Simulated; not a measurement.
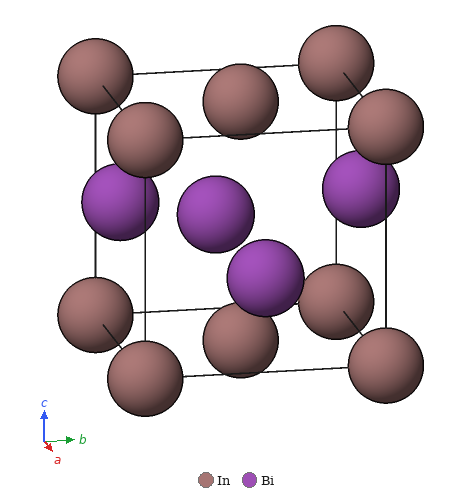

Figure: spheres-only view slightly off an axis. The parallelepiped is the conventional unit cell.

InBi, space group P4/nmm (No. 129), a = 4.983 Å, b = 4.983 Å, c = 5.018 Å, α = 90.00°, β = 90.00°, γ = 90.00°. Starting structure: a structure as deposited in the Crystallography Open Database. Earlier steps of the study, as a rule a relaxation of our own, may have changed the cell and positions, so they can lie some per cent off the listed ones. The program was used for an electronic-structure calculation on it.

This one geometry was computed with an electronic-structure code (DFT, plane waves, PAW) at four levels of theory: PBEsol, PBE with spin-orbit coupling, r2SCAN and LDA.

> Which level gives the highest pressure at this volume, and what does that say about its equilibrium volume?

Highest: PBE with spin-orbit coupling (0.9 GPa), which points to the largest equilibrium volume. Lowest, with the smallest volume: LDA (-3.9 GPa). Levels within 0.5 GPa of each other can't be told apart.

> How does the band gap change with the level of theory?

All levels give a metal.

> Collect the results in a table.

| level | cutoff (eV) | k-mesh of the run's cell | gap (eV) | pressure (GPa) |
| --- | --- | --- | --- | --- |
| PBEsol | 420 | 8×8×8 | metal | -2.6 |
| PBE with spin-orbit coupling | 420 | 8×8×8 | metal | 0.9 |
| r2SCAN | 500 | 8×8×8 | metal | -1.1 |
| LDA | 420 | 8×8×8 | metal | -3.9 |

Gaps are taken on the k-mesh, the band path or extra points of each run.

Wall times with 4 atoms in the input: PBEsol single point, 3 s; LDA single point, 3.3 s; r2SCAN single point, 7.3 s; PBE single point with spin-orbit coupling, 23 s. They ran on 4 threads of Intel Xeon 6975P-C (Granite Rapids). Launch command: `dft run input.yaml --threads 4 --pin off --max-ram 7168MiB --backend cpu --events-out ev --progress --plain --runs-dir out`. This isn't a like-for-like benchmark. The hosts were shared, so the times are rough. The program was a development build.
